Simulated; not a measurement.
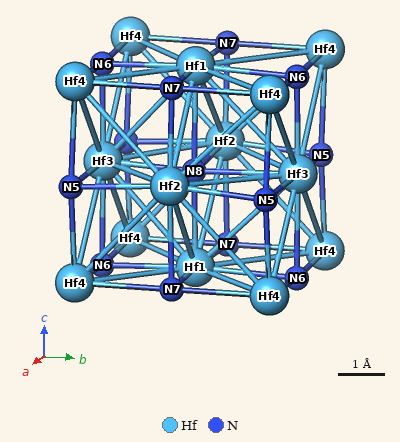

Fig. 1: The structure as given in the input (ball-and-stick view of the cell of the calculation, set on other vectors, seen slightly off an axis; atoms are numbered from 1 in the order of the input). Near neighbours in the crystal (not all of them lie inside the picture): Hf has 12 Hf at 3.05 to 3.29 Å and 6 N at 2.11 to 2.38 Å; N has 6 Hf at 2.11 to 2.38 Å.

# Two runs on HfN

System: HfN (P1, 8 atoms in the cell).
Method of the first run: DFT PBE, scalar-relativistic, plane waves, PAW, no spin polarisation.

The structure derives from an entry of the Crystallography Open Database. Text and figures count atoms from 1; the logs count them from 0 in places.

### The input, the first run
```yaml
crystal:
  lattice:
    - [4.5732132017, 0.0113907162, -0.00528873]
    - [-0.0113907162, -4.4586618361, -0.01820291]
    - [0.00528873, -0.01820291, -4.4681138374]
  atoms:
    - { symbol: Hf, position: [-0.0053172778, 0.5013511766, 0.4877027327] }
    - { symbol: Hf, position: [0.4756624174, -0.0130262712, 0.5015312119] }
    - { symbol: Hf, position: [0.4978749791, 0.5042346012, 0.0128611762] }
    - { symbol: Hf, position: [-0.0038770246, 0.0232001527, 0.004588912] }
    - { symbol: "N", position: [0.5111008803, -0.0187425593, -0.0043170428] }
    - { symbol: "N", position: [0.0152618918, 0.5011908465, 0.0083560568] }
    - { symbol: "N", position: [-0.0047047517, 0.0166795585, 0.5041831396] }
    - { symbol: "N", position: [0.5139988854, 0.485112495, 0.4850938135] }
basis:
  ecutwfc: 420
kpoints:
  mp_grid: { grid: [10, 10, 10] }
hamiltonian:
  xc: pbe
scf:
  occupations: { method: cold, width: 0.2 }
output:
  forces: true
  stress: true
  eigenvalues: true
```

Launched with:
```bash
dft run input.yaml --threads 1 --pin off --max-ram 2560MiB --backend cpu --events-out ev --progress --plain --runs-dir out
```

Hardware: 1 thread of Intel Xeon (Granite Rapids), 192 GiB of memory available, shared host.

### Output, shortened to warnings, some set-up lines, iterations and results (the first run)
```
Basis set: ecut = 420 eV, 1795 PW (Γ), exchange–correlation on 64×60×60 points (8 copies of the dense FFT grid, shifted against one another)
Symmetry: 1 space group operations
k-points: 504 of 1000 (time reversal used)
Initial density: superposition of atomic densities (neutral atoms: chi_scale 0, normalization atom), corrected by the library's trained network
[...]
SCF iter   1: F=—  HF=-64434.022135 eV  |F-HF|=—  |Δ(HF+E_count)|=         —  Δρ=4.72e-3  dr2=2.33e-2  ethr=1.77e-3  ⟨swp⟩=4.5  Hψ=110788  notcnv=0
SCF iter   2: F=—  HF=-64434.016797 eV  |F-HF|=—  |Δ(HF+E_count)|=   5.34e-3  S|Δr|=    0.00e0  Δρ=1.58e-3  dr2=2.02e-3  ethr=1.88e-5  ⟨swp⟩=2.0  Hψ=66592  notcnv=0
SCF iter   3: F=—  HF=-64434.016247 eV  |F-HF|=—  |Δ(HF+E_count)|=   5.50e-4  S|Δr|=    0.00e0  Δρ=8.10e-4  dr2=5.25e-4  ethr=1.63e-6  ⟨swp⟩=3.0  Hψ=66091  notcnv=0
SCF iter   4: F=—  HF=-64434.016187 eV  |F-HF|=—  |Δ(HF+E_count)|=   6.01e-5  S|Δr|=    0.00e0  Δρ=3.18e-4  dr2=7.52e-5  ethr=4.24e-7  ⟨swp⟩=2.0  Hψ=66112  notcnv=0
SCF iter   5: F=—  HF=-64434.016117 eV  |F-HF|=—  |Δ(HF+E_count)|=   7.00e-5  S|Δr|=    0.00e0  Δρ=9.97e-5  dr2=1.25e-5  ethr=6.06e-8  ⟨swp⟩=2.0  Hψ=65401  notcnv=0
SCF iter   6: F=—  HF=-64434.016307 eV  |F-HF|=—  |Δ(HF+E_count)|=   1.90e-4  S|Δr|=    0.00e0  Δρ=3.17e-5  dr2=1.47e-6  ethr=1.00e-8  ⟨swp⟩=2.0  Hψ=66121  notcnv=0
SCF iter   7: F=—  HF=-64434.016307 eV  |F-HF|=—  |Δ(HF+E_count)|=   3.02e-7  S|Δr|=    0.00e0  Δρ=1.22e-5  dr2=1.55e-7  ethr=1.19e-9  ⟨swp⟩=2.0  Hψ=65728  notcnv=0
SCF iter   8: F=-64434.016307 eV  HF=-64434.016307 eV  |F-HF|=7.35e-8  |Δ(HF+E_count)|=   7.20e-8  S|Δr|=    0.00e0  Δρ=5.64e-6  dr2=2.56e-8  ethr=8.06e-11  ⟨swp⟩=10.0  …
SCF 1 converged in 8 iterations: F = -64434.016307 eV  dr2 = 2.56e-8
SCF converged after 8 iterations
Stability not checked: this state was not tested for a lower state beside it, because cold or Methfessel-Paxton smearing, or corrected tetrahedra, fill the levels in a way that the test cannot read (fill_not_monotonic; see scf.lower_state_search)
Free energy (F): -64434.016307 eV
Harris-Foulkes:  -64434.016307 eV  (|F-HF|=7.35e-8)
Internal energy: -64434.011354 eV  (E = F + TS)
E sigma→0 (E₀):  -64434.014656 eV
Entropy (-TS):   -0.004953 eV (-0.619 meV/atom)
Fermi energy:    24.207281 eV
Step filling:    the computed levels leave a gap of 0.0004 eV = 0.0 smearing widths at the electron count; against every level under it full and every level over it empty, smearing changes F+E_penalty+E_count by -3.304 meV and its σ→0 estimate by -1.653 meV
--- Per-component energies (eV) ---
  E_band       = 769.078547
  E_kinetic    = 2236.711610
  E_local      = -18810.700733  (includes V_loc(G=0)·N_el)
  E_nonlocal   = -4792.232947
  E_hartree    = 8952.684359
  E_xc         = -1449.454902
  E_vxc        = -1383.179292  (∫ρ·V_xc dr)
  E_paw        = -28221.288258  (= ΣΔE_a)
  E_vpaw       = 5613.099891  (= ΣTr[D̂ρ^β])
  E_aug_tail   = 0.000380  (compensation charges beyond the density's cutoff)
  E_ewald      = -22349.730864
  E_smearing   = -0.004953  (= −TS)
  E_closure    = 0.000000  (closes the sum)
  Σ components = -64434.016307   (vs F -64434.016307, Δ=0.00e0)
--- Forces (eV/Å), atoms counted from 1 ---
  atom   1  Hf     0.64274268    -0.55384741    -1.50784156
  atom   2  Hf     1.64025456    -0.55424700     0.14404072
  atom   3  Hf     0.53713690     1.06134957     1.78799018
  atom   4  Hf     0.47118091     1.96550350     0.37252859
  atom   5  N     -0.76413147    -1.45254382    -0.39442738
  atom   6  N     -1.03190420    -0.83015245     0.88704003
  atom   7  N     -0.53011552     0.88464852     0.13042413
  atom   8  N     -0.96508595    -0.52066784    -1.41974035
  max |Σ_I F_I| component: 7.79e-5 eV/Å
--- Stress (GPa, compression-positive) ---
        5.152938      -0.579536       0.011909
       -0.579536      16.827931      -0.751582
        0.011909      -0.751582      15.238657
  P = ⅓ Tr σ = 12.4065 GPa (124.065 kbar)
```

For the second run the input was changed thus:
```diff
-    - [4.5732132017, 0.0113907162, -0.00528873]
-    - [-0.0113907162, -4.4586618361, -0.01820291]
-    - [0.00528873, -0.01820291, -4.4681138374]
+    - [4.5232851339, -0.0411638105, -0.0323613317]
+    - [0.0411638105, -4.5097881838, -0.0714397631]
+    - [0.0323613317, -0.0714397631, -4.6206734365]
-    - { symbol: Hf, position: [-0.0053172778, 0.5013511766, 0.4877027327] }
-    - { symbol: Hf, position: [0.4756624174, -0.0130262712, 0.5015312119] }
-    - { symbol: Hf, position: [0.4978749791, 0.5042346012, 0.0128611762] }
-    - { symbol: Hf, position: [-0.0038770246, 0.0232001527, 0.004588912] }
-    - { symbol: "N", position: [0.5111008803, -0.0187425593, -0.0043170428] }
-    - { symbol: "N", position: [0.0152618918, 0.5011908465, 0.0083560568] }
-    - { symbol: "N", position: [-0.0047047517, 0.0166795585, 0.5041831396] }
-    - { symbol: "N", position: [0.5139988854, 0.485112495, 0.4850938135] }
+    - { symbol: Hf, position: [-0.0066697783, 0.5206744038, 0.4915524585] }
+    - { symbol: Hf, position: [0.4768982398, -0.004140429, 0.5006579182] }
+    - { symbol: Hf, position: [0.5205689808, 0.5138435567, -0.0034235523] }
+    - { symbol: Hf, position: [-0.0149659947, -0.0149439342, -0.007266979] }
+    - { symbol: "N", position: [0.5030153987, -0.0247285805, 0.0192484528] }
+    - { symbol: "N", position: [0.0332333419, 0.5071444147, -0.0145133227] }
+    - { symbol: "N", position: [-0.01932563, -0.0034651308, 0.4951910928] }
+    - { symbol: "N", position: [0.5072454418, 0.5056156994, 0.5185539318] }
```

How does the second run compare with the first run?

With the same functional and potentials, the second run lies 12.0 meV per atom higher. The pressure goes from 12.41 to 3.39 GPa. The largest force goes from 2.148 to 2.320 eV/Å. The volume per atom goes from 11.39 to 11.78 Å³. The SCF takes 9 iterations against 8. The plane waves at Γ go from 1795 to 1839.

### Output, shortened to warnings, some set-up lines, iterations and results (the second run)
```
Basis set: ecut = 420 eV, 1839 PW (Γ), exchange–correlation on 64×64×64 points (8 copies of the dense FFT grid, shifted against one another)
Symmetry: 1 space group operations
k-points: 504 of 1000 (time reversal used)
Initial density: superposition of atomic densities (neutral atoms: chi_scale 0, normalization atom), corrected by the library's trained network
[...]
SCF iter   1: F=—  HF=-64433.929257 eV  |F-HF|=—  |Δ(HF+E_count)|=         —  Δρ=5.38e-3  dr2=3.34e-2  ethr=1.77e-3  ⟨swp⟩=4.4  Hψ=110092  notcnv=0
SCF iter   2: F=—  HF=-64433.921604 eV  |F-HF|=—  |Δ(HF+E_count)|=   7.65e-3  S|Δr|=    0.00e0  Δρ=1.68e-3  dr2=3.16e-3  ethr=2.69e-5  ⟨swp⟩=2.0  Hψ=66027  notcnv=0
SCF iter   3: F=—  HF=-64433.920887 eV  |F-HF|=—  |Δ(HF+E_count)|=   7.16e-4  S|Δr|=    0.00e0  Δρ=8.91e-4  dr2=8.60e-4  ethr=2.55e-6  ⟨swp⟩=2.1  Hψ=43249  notcnv=0
SCF iter   4: F=—  HF=-64433.920769 eV  |F-HF|=—  |Δ(HF+E_count)|=   1.18e-4  S|Δr|=    0.00e0  Δρ=3.07e-4  dr2=7.75e-5  ethr=6.93e-7  ⟨swp⟩=2.0  Hψ=66148  notcnv=0
SCF iter   5: F=—  HF=-64433.920708 eV  |F-HF|=—  |Δ(HF+E_count)|=   6.06e-5  S|Δr|=    0.00e0  Δρ=1.25e-4  dr2=1.72e-5  ethr=6.25e-8  ⟨swp⟩=2.0  Hψ=65999  notcnv=0
SCF iter   6: F=—  HF=-64433.920553 eV  |F-HF|=—  |Δ(HF+E_count)|=   1.55e-4  S|Δr|=    0.00e0  Δρ=3.41e-5  dr2=2.12e-6  ethr=1.38e-8  ⟨swp⟩=2.0  Hψ=64122  notcnv=0
SCF iter   7: F=—  HF=-64433.920553 eV  |F-HF|=—  |Δ(HF+E_count)|=   3.02e-7  S|Δr|=    0.00e0  Δρ=1.30e-5  dr2=2.51e-7  ethr=1.71e-9  ⟨swp⟩=2.0  Hψ=66130  notcnv=0
SCF iter   8: F=—  HF=-64433.920553 eV  |F-HF|=—  |Δ(HF+E_count)|=   2.85e-8  S|Δr|=    0.00e0  Δρ=7.86e-6  dr2=5.73e-8  ethr=8.06e-11  ⟨swp⟩=10.4  Hψ=194797  notcnv=0
SCF iter   9: F=-64433.920553 eV  HF=-64433.920553 eV  |F-HF|=3.00e-9  |Δ(HF+E_count)|=   9.13e-8  S|Δr|=    0.00e0  Δρ=2.93e-6  dr2=7.40e-9  ethr=4.62e-11  ⟨swp⟩=5.9  …
SCF 1 converged in 9 iterations: F = -64433.920553 eV  dr2 = 7.40e-9
SCF converged after 9 iterations
Stability not checked: this state was not tested for a lower state beside it, because cold or Methfessel-Paxton smearing, or corrected tetrahedra, fill the levels in a way that the test cannot read (fill_not_monotonic; see scf.lower_state_search)
Free energy (F): -64433.920553 eV
Harris-Foulkes:  -64433.920553 eV  (|F-HF|=3.00e-9)
Internal energy: -64433.912194 eV  (E = F + TS)
E sigma→0 (E₀):  -64433.917766 eV
Entropy (-TS):   -0.008359 eV (-1.045 meV/atom)
Fermi energy:    23.356822 eV
--- Per-component energies (eV) ---
  E_band       = 661.661677
  E_kinetic    = 2226.547235
  E_local      = -19240.987284  (includes V_loc(G=0)·N_el)
  E_nonlocal   = -4793.721790
  E_hartree    = 9115.388130
  E_xc         = -1446.274869
  E_vxc        = -1378.942836  (∫ρ·V_xc dr)
  E_paw        = -28218.804571  (= ΣΔE_a)
  E_vpaw       = 5617.987715  (= ΣTr[D̂ρ^β])
  E_aug_tail   = 0.000376  (compensation charges beyond the density's cutoff)
  E_ewald      = -22076.059420
  E_smearing   = -0.008359  (= −TS)
  E_closure    = -0.000000  (closes the sum)
  Σ components = -64433.920553   (vs F -64433.920553, Δ=0.00e0)
--- Forces (eV/Å), atoms counted from 1 ---
  atom   1  Hf     0.74930732     1.93804870    -0.32235275
  atom   2  Hf     1.10116608    -0.71908406    -0.25033000
  atom   3  Hf    -0.68087260     2.12815858    -0.62470556
  atom   4  Hf     1.35407657    -1.53995902    -0.30982563
  atom   5  N     -0.66884556    -1.87483499     0.93135965
  atom   6  N     -1.43468984     0.64471851    -0.42413031
  atom   7  N      0.29252669    -0.80068384    -0.00221950
  atom   8  N     -0.71263331     0.22364451     1.00217608
  max |Σ_I F_I| component: 3.54e-5 eV/Å
--- Stress (GPa, compression-positive) ---
        4.702239       1.274798       1.617497
        1.274799       9.517511      -3.251082
        1.617497      -3.251082      -4.055126
  P = ⅓ Tr σ = 3.3882 GPa (33.882 kbar)
```

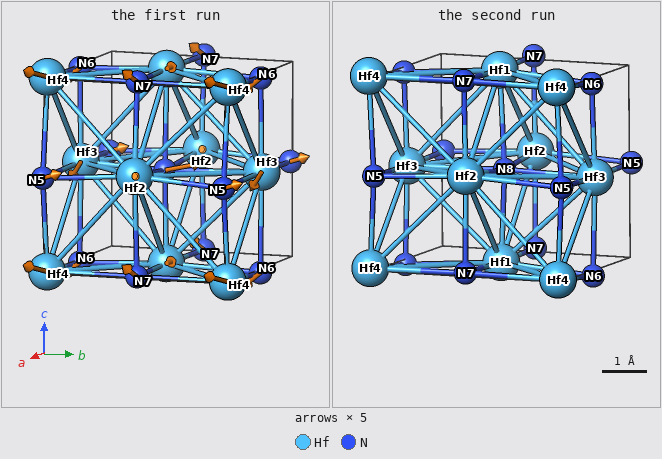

Fig. 2: The two input geometries at one scale (ball-and-stick view of the cell of the calculation, set on other vectors, seen slightly off an axis). The orange arrows on the first give the shifts of the atoms relative to the cell, with their mean removed, magnified 5 times. Hf4 moves most relative to the cell: 0.19 Å. By element the largest moves are Hf 0.19 Å, N 0.18 Å. (The mean shift of all atoms is removed.) The volume changes by +3.4 %, with a 4.459 → 4.511 Å (+1.2 %), b 4.468 → 4.621 Å (+3.4 %), c 4.573 → 4.524 Å (−1.1 %), α 90.1° → 90.8°, β 90.3° → 88.9°, γ 90.5° → 91.8°. Among the contacts that change: Hf1–Hf4 3.046 → 3.392 Å, Hf3–N8 2.113 → 2.411 Å, Hf3–Hf4 3.134 → 3.431 Å, Hf4–N6 2.133 → 2.368 Å.

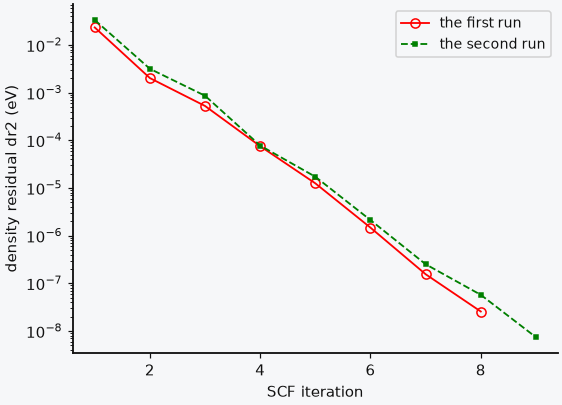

Fig. 3: Convergence of the two runs: density residual dr2 against the SCF iteration. The first run takes 8 iterations in all, and the second run takes 9.

### The two runs side by side

| quantity | the first run | the second run |
| --- | --- | --- |
| outcome | converged | converged |
| free energy per atom (eV) | −8054.2520 | −8054.2401 |
| energy per atom, smearing taken to zero (eV) | −8054.2518 | −8054.2397 |
| gap on the mesh (eV) | 0.00 | 0.00 |
| pressure (GPa) | 12.41 | 3.39 |
| volume per atom (Å³) | 11.39 | 11.78 |
| largest force (eV/Å) | 2.148 | 2.320 |
| SCF iterations | 8 | 9 |
| irreducible k-points | 504 | 504 |
| plane waves at Γ | 1795 | 1839 |
| wall time (shared host) | 2.7 min | 3.2 min |

For both runs: Spin–orbit coupling is left out, which matters for Hf.
